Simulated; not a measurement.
**Geometry relaxation, with input and output: Ti6H2O13 (part 5 of 5)**

Continued. System: Ti6H2O13 (slab, 21 atoms in the cell). Method: DFT PBE+D3(BJ), scalar-relativistic, plane waves, PAW, no spin polarisation; cutoff 420 eV, 8×5×1 k-mesh, Gaussian smearing of 0.05 eV. The structure derives from an entry of the Crystallography Open Database. The input holds or restrains some coordinates.

Geometry of the input (Å; fractional positions):
```
3.7874  0.0000  0.0000
-1.8937  5.1467  0.0000
0.0000  0.0000  28.7695
O  0.3153  0.6306  0.2955
Ti 0.1354  0.2708  0.3209
O  0.5992  0.1983  0.3261
O  0.9554  0.9109  0.3464
Ti 0.4192  0.8384  0.3515
O  0.2393  0.4786  0.3770
O  0.4507  0.9014  0.4179
Ti 0.2708  0.5415  0.4433
O  0.7345  0.4691  0.4485
O  0.0906  0.1812  0.4683
Ti 0.5496  0.0991  0.4727
O  0.3784  0.7568  0.5003
O  0.5971  0.1942  0.5391
Ti 0.4142  0.8284  0.5715
O  0.8775  0.7551  0.5720
O  0.2369  0.4737  0.5998
Ti 0.6857  0.3713  0.5922
O  0.5290  0.0581  0.6216
O  0.5290  0.0581  0.6765
H  0.3247  0.1010  0.6897
H  0.5032  -0.1083  0.6897
```

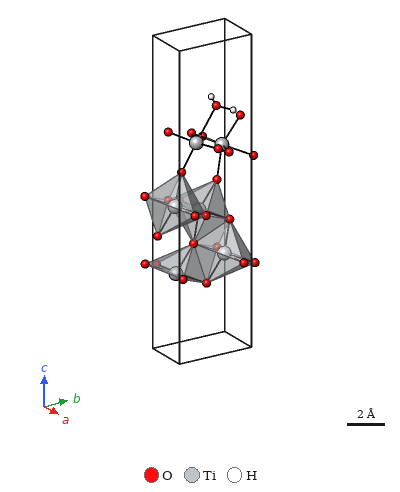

The geometry at step 46 of the log (polyhedral view of the cell of the calculation, with the vacuum cut short, seen slightly off an axis; polyhedra are completed across the faces of the cell).

Trajectory as extended XYZ, continued:
```
21
Lattice="3.7874 0.0000 0.0000 -1.8937 5.1467 0.0000 0.0000 0.0000 28.7695" Properties=species:S:1:pos:R:3:forces:R:3 step=40 energy=-22433.77966
O     0.0000    3.2456    8.5000   -0.0001  -1.8435   1.0171
Ti    0.0000    1.3935    9.2329    0.0002   3.7979   1.7164
O     1.8937    1.0206    9.3804   -0.0001   0.2993  -1.1010
O     1.8937    4.6882    9.9657   -0.0002   0.4019  -0.1180
Ti    0.0000    4.3153   10.1133   -0.0004  -1.5459  -1.7342
O     0.0000    2.4632   10.8462    0.0010  -1.0623  -0.4654
O     0.0000    4.6391   12.0217   -0.0095  -0.0856   0.0394
Ti    0.0000    2.7870   12.7546    0.0003  -0.0184   0.7094
O     1.8937    2.4141   12.9021   -0.0024   0.0470  -0.0855
O    -0.0013    0.9344   13.4807   -0.0067  -0.0018  -0.0015
Ti    1.8936    0.5287   13.6105    0.0038   0.0072   0.0131
O     0.0038    3.8745   14.3758   -0.0003   0.0099   0.0281
O     1.8756    0.9385   15.5298    0.0141  -0.0187  -0.0637
Ti   -0.0176    4.1923   16.3585    0.0139   0.0285  -0.0032
O     1.8947    3.8259   16.4263    0.0000   0.0111   0.0134
O    -0.0067    2.3515   17.1599   -0.0006  -0.0171   0.0260
Ti    1.9118    1.8384   17.1141   -0.0194  -0.0301   0.0587
O     1.9253    0.1827   17.9027   -0.0555  -0.0034  -0.0209
O     1.7817    2.9433   19.1911   -0.3851   0.3997  -0.0227
H     1.7269    3.8900   18.8950    0.0205  -0.4804   0.1698
H     0.8697    2.7559   19.5129    0.4262   0.1045  -0.1751
21
Lattice="3.7874 0.0000 0.0000 -1.8937 5.1467 0.0000 0.0000 0.0000 28.7695" Properties=species:S:1:pos:R:3:forces:R:3 step=42 energy=-22433.78457 accepted=F
O     0.0000    3.2456    8.5000    0.0000  -1.8461   1.0163
Ti    0.0000    1.3935    9.2329    0.0003   3.7938   1.7136
O     1.8937    1.0206    9.3804    0.0000   0.3001  -1.1016
O     1.8937    4.6882    9.9657    0.0000   0.4029  -0.1202
Ti    0.0000    4.3153   10.1133   -0.0003  -1.5388  -1.7209
O     0.0000    2.4632   10.8462    0.0010  -1.0638  -0.4477
O     0.0000    4.6391   12.0217    0.0000  -0.0831   0.0743
Ti    0.0000    2.7870   12.7546    0.0004  -0.0260   0.6345
O     1.8937    2.4141   12.9021    0.0244   0.0424  -0.0745
O     0.0016    0.9348   13.4829   -0.0104  -0.0086   0.0024
Ti    1.8985    0.5285   13.6157   -0.0059   0.0517  -0.0923
O     0.0054    3.8746   14.3756   -0.0225   0.0006  -0.0542
O     1.8912    0.9402   15.5298    0.0115  -0.0248  -0.0433
Ti   -0.0172    4.1995   16.3403   -0.0230  -0.3252   0.1359
O     1.8928    3.8256   16.4208   -0.0464  -0.0304  -0.0386
O    -0.0051    2.3481   17.1795   -0.0828  -0.0282  -0.0439
Ti    1.9070    1.8230   17.1306   -0.0185   0.2704   0.0177
O     1.8661    0.1643   17.8952    0.0723   0.1285   0.1280
O     1.8020    2.9765   19.1684    0.1023  -0.1230   0.0684
H     1.8582    3.9090   18.8772    0.0139   0.0769  -0.0331
H     0.8776    2.8758   19.4592   -0.0164   0.0307  -0.0208
21
Lattice="3.7874 0.0000 0.0000 -1.8937 5.1467 0.0000 0.0000 0.0000 28.7695" Properties=species:S:1:pos:R:3:forces:R:3 step=44 energy=-22433.79502
O     0.0000    3.2456    8.5000    0.0002  -1.8448   1.0168
Ti    0.0000    1.3935    9.2329    0.0000   3.7952   1.7147
O     1.8937    1.0206    9.3804    0.0000   0.2998  -1.1013
O     1.8937    4.6882    9.9657    0.0000   0.4024  -0.1195
Ti    0.0000    4.3153   10.1133   -0.0004  -1.5418  -1.7255
O     0.0000    2.4632   10.8462   -0.0008  -1.0641  -0.4556
O     0.0000    4.6391   12.0217   -0.0003  -0.0885   0.0722
Ti    0.0000    2.7870   12.7546   -0.0025  -0.0142   0.6813
O     1.8937    2.4141   12.9021   -0.0104   0.0423  -0.0773
O    -0.0009    0.9344   13.4813    0.0016  -0.0023   0.0012
Ti    1.8953    0.5291   13.6135   -0.0040   0.0119  -0.0130
O    -0.0028    3.8735   14.3778   -0.0087  -0.0032  -0.0134
O     1.8849    0.9355   15.5306    0.0069   0.0071   0.0178
Ti   -0.0280    4.1894   16.3538    0.0053  -0.0582   0.0237
O     1.8815    3.8210   16.4243   -0.0012  -0.0092  -0.0156
O    -0.0145    2.3466   17.1803   -0.0029   0.0162  -0.0136
Ti    1.8984    1.8296   17.1261   -0.0195   0.0420  -0.0093
O     1.8669    0.1743   17.9038    0.0030  -0.0025   0.0210
O     1.8447    2.9634   19.1789   -0.0845   0.0626   0.0132
H     1.9312    3.9009   18.8976    0.0157  -0.0807   0.0172
H     0.9141    2.8921   19.4683    0.1023   0.0299  -0.0350
21
Lattice="3.7874 0.0000 0.0000 -1.8937 5.1467 0.0000 0.0000 0.0000 28.7695" Properties=species:S:1:pos:R:3:forces:R:3 step=46 energy=-22433.80336
O     0.0000    3.2456    8.5000    0.0004  -1.8460   1.0165
Ti    0.0000    1.3935    9.2329   -0.0002   3.7939   1.7130
O     1.8937    1.0206    9.3804    0.0000   0.3002  -1.1015
O     1.8937    4.6882    9.9657    0.0003   0.4028  -0.1205
Ti    0.0000    4.3153   10.1133   -0.0002  -1.5379  -1.7198
O     0.0000    2.4632   10.8462   -0.0026  -1.0655  -0.4508
O     0.0000    4.6391   12.0217    0.0113  -0.0750   0.0983
Ti    0.0000    2.7870   12.7546   -0.0040  -0.0092   0.6410
O     1.8937    2.4141   12.9021   -0.0109   0.0286  -0.0704
O     0.0005    0.9347   13.4829    0.0047  -0.0050   0.0071
Ti    1.8972    0.5305   13.6160   -0.0123   0.0104  -0.0328
O    -0.0093    3.8722   14.3755   -0.0047   0.0059  -0.0226
O     1.8989    0.9318   15.5350    0.0006   0.0069   0.0202
Ti   -0.0306    4.1809   16.3459    0.0082  -0.0919   0.0355
O     1.8757    3.8088   16.4084   -0.0062  -0.0194  -0.0403
O    -0.0143    2.3440   17.1947    0.0008   0.0156  -0.0403
Ti    1.8909    1.8218   17.1365   -0.0332   0.0976   0.0205
O     1.8196    0.1608   17.9033    0.0385  -0.0155   0.0590
O     1.9323    3.0067   19.1570   -0.2300   0.2416   0.0342
H     2.1982    3.9175   18.8771   -0.0797  -0.2567   0.0601
H     0.9968    3.1005   19.4386    0.3170   0.0176  -0.1070
21
Lattice="3.7874 0.0000 0.0000 -1.8937 5.1467 0.0000 0.0000 0.0000 28.7695" Properties=species:S:1:pos:R:3:forces:R:3 step=49 energy=-22433.81075
O     0.0000    3.2456    8.5000    0.0004  -1.8468   1.0161
Ti    0.0000    1.3935    9.2329   -0.0003   3.7935   1.7112
O     1.8937    1.0206    9.3804    0.0000   0.3003  -1.1015
O     1.8937    4.6882    9.9657    0.0003   0.4029  -0.1213
Ti    0.0000    4.3153   10.1133   -0.0002  -1.5336  -1.7162
O     0.0000    2.4632   10.8462   -0.0027  -1.0689  -0.4513
O     0.0000    4.6391   12.0217    0.0089  -0.0441   0.1268
Ti    0.0000    2.7870   12.7546   -0.0040  -0.0050   0.6084
O     1.8937    2.4141   12.9021   -0.0208   0.0078  -0.0669
O    -0.0004    0.9366   13.4893    0.0071  -0.0082   0.0023
Ti    1.8951    0.5326   13.6182   -0.0072  -0.0032  -0.0053
O    -0.0101    3.8711   14.3703   -0.0010  -0.0087   0.0254
O     1.8954    0.9179   15.5448   -0.0049   0.0237   0.0374
Ti   -0.0306    4.1601   16.3415    0.0273   0.0175  -0.0107
O     1.8754    3.7849   16.3925   -0.0175   0.0044  -0.0316
O    -0.0184    2.3297   17.1966    0.0551   0.0043   0.0030
Ti    1.8810    1.8075   17.1521   -0.0024  -0.0195  -0.0344
O     1.8255    0.1377   17.9133   -0.0261  -0.0253  -0.0149
O     1.9637    3.0439   19.1304   -0.0910   0.0721   0.0111
H     2.3293    3.9111   18.8334   -0.0263  -0.0651   0.0325
H     1.0433    3.2491   19.3836    0.1052   0.0019  -0.0202
21
Lattice="3.7874 0.0000 0.0000 -1.8937 5.1467 0.0000 0.0000 0.0000 28.7695" Properties=species:S:1:pos:R:3:forces:R:3 step=51 energy=-22433.81206
O     0.0000    3.2456    8.5000    0.0004  -1.8469   1.0160
Ti    0.0000    1.3935    9.2329   -0.0002   3.7934   1.7111
O     1.8937    1.0206    9.3804    0.0000   0.3003  -1.1015
O     1.8937    4.6882    9.9657    0.0003   0.4030  -0.1215
Ti    0.0000    4.3153   10.1133   -0.0001  -1.5331  -1.7158
O     0.0000    2.4632   10.8462   -0.0023  -1.0693  -0.4506
O     0.0000    4.6391   12.0217    0.0098  -0.0421   0.1298
Ti    0.0000    2.7870   12.7546   -0.0029  -0.0105   0.6003
O     1.8937    2.4141   12.9021   -0.0120   0.0006  -0.0652
O     0.0003    0.9359   13.4904    0.0024  -0.0003  -0.0010
Ti    1.8951    0.5324   13.6188   -0.0060   0.0038  -0.0084
O    -0.0085    3.8706   14.3695   -0.0011  -0.0008  -0.0020
O     1.8985    0.9178   15.5465    0.0065   0.0129   0.0129
Ti   -0.0238    4.1586   16.3373    0.0195  -0.0163   0.0189
O     1.8800    3.7814   16.3824   -0.0163  -0.0089  -0.0082
O    -0.0104    2.3289   17.1985   -0.0100   0.0005   0.0072
Ti    1.8831    1.8050   17.1544    0.0044   0.0104  -0.0204
O     1.8224    0.1319   17.9116    0.0007   0.0035   0.0048
O     1.9678    3.0542   19.1291   -0.0012   0.0168   0.0078
H     2.3659    3.9091   18.8412   -0.0098  -0.0206  -0.0040
H     1.0561    3.2918   19.3776    0.0181   0.0037  -0.0101
```

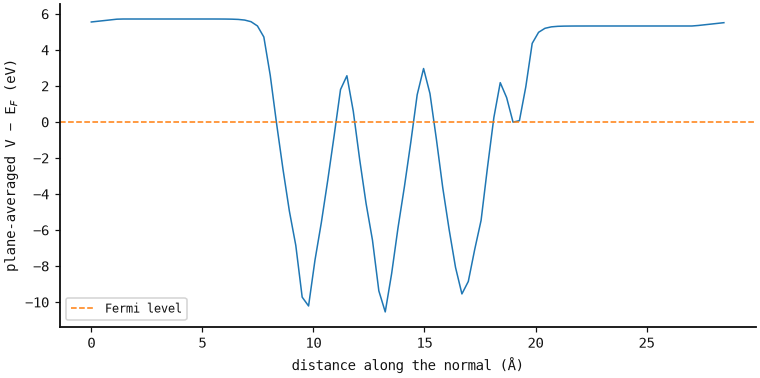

Plane average of the electrostatic potential energy of an electron across the cell, from the Fermi level. The vacuum level lies 5.33 eV above the Fermi level on the upper side and 5.72 eV on the lower.

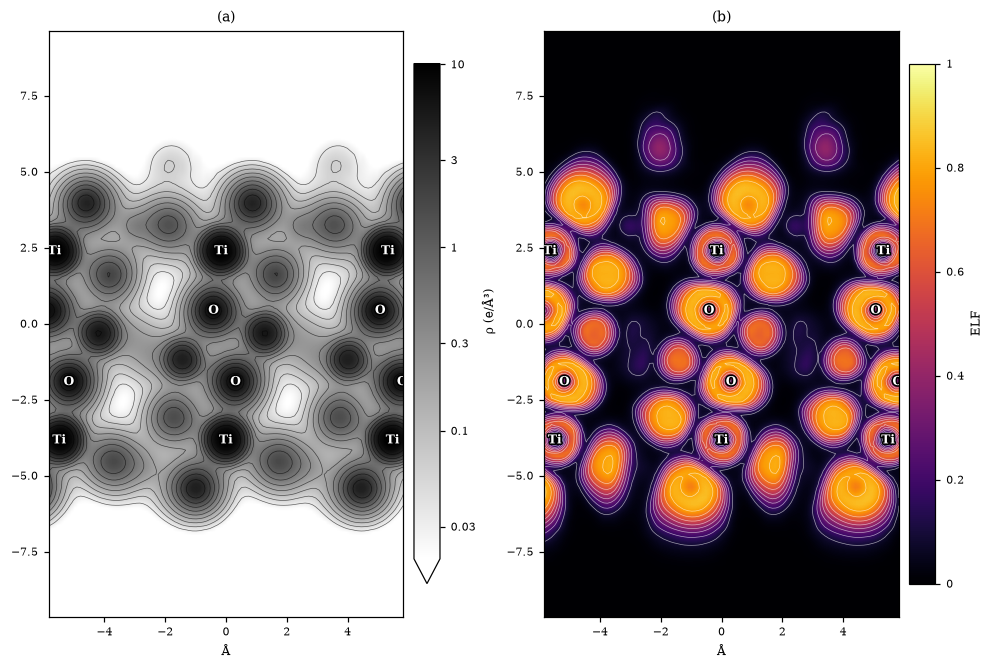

(a) valence pseudo-density; (b) electron localisation function on the (11̄0) plane of the calculation cell, a cut from vacuum to vacuum. Atoms in the plane: Ti and O. Ti–O (1.94 Å): ρ is about 0.72 e/Å³ halfway; the ELF is about 0.20 at the midpoint. Ti–O (1.99 Å): the density is about 0.64 e/Å³ at the midpoint; the ELF is about 0.20 at the midpoint. The density dies away to nearly zero in the vacuum. The strong features right at Ti lie inside the PAW spheres (semicore, d or f shells) and say nothing about bonding. The plotted fields are those of the smooth pseudo-waves, so they aren't physical inside the PAW spheres.

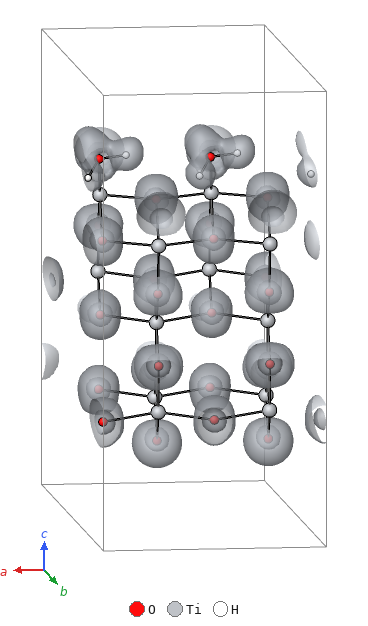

Isosurface of the electron localisation function at 0.75 (grey), seen at an oblique angle. Only the valence region is drawn (cores and ρ < 0.01 e/Å³ removed). Sticks mark near contacts. Counts are for one cell; the picture repeats the cell along the surface.  Values along some short contacts: O–H (0.97 Å): the ELF climbs to about 1 towards the hydrogen, as it does in any bond to H; a covalent bond by its length. Ti–O (1.84 Å): the ELF is about 0.25 at the midpoint.

Timing: the PBE+D3(BJ) relaxation behind this (21 atoms in its input) took 20 min of wall time on 8 threads of Intel Xeon Platinum 8259CL (Skylake/Cascade Lake), with a peak memory of 3 GiB. The command was `dft run input.yaml --threads 8 --pin off --max-ram 22528MiB --backend cpu --events-out ev --progress --plain --runs-dir out`. The host was shared with other jobs. The program was a development build.
